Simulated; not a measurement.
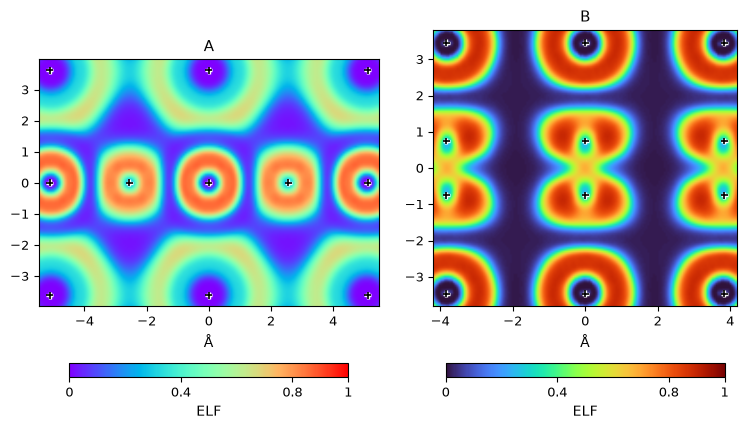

The electron localisation function of 2 systems, each on a plane through atoms (crosses mark nuclei in the plane).

Theory: DFT PBE, scalar-relativistic, plane waves, PAW.

System 1: BaO₂, the (100) plane of the conventional cell. Space group I4/mmm.

System 2: Sr₃SnO, the (101̄) plane of the conventional cell. Space group Pm-3m.

### Which map belongs to which system?

Panel A is system 2, Sr₃SnO: the plane holds Sr, Sn and O. Sr–O (2.56 Å): the ELF is about 0.10 at the midpoint: no shared electron pair shows on this line. Panel B is system 1, BaO₂: the plane holds Ba and O. O–O (1.49 Å): the ELF peaks at about 0.70 between the atoms.

Timing: of two timed runs behind this (inputs of 3 to 5 atoms), the shorter took 5.7 s of wall time and the longer 56 s, on 1 to 2 threads of Arm Neoverse V1. The hosts were shared with other jobs. The program was a development build.
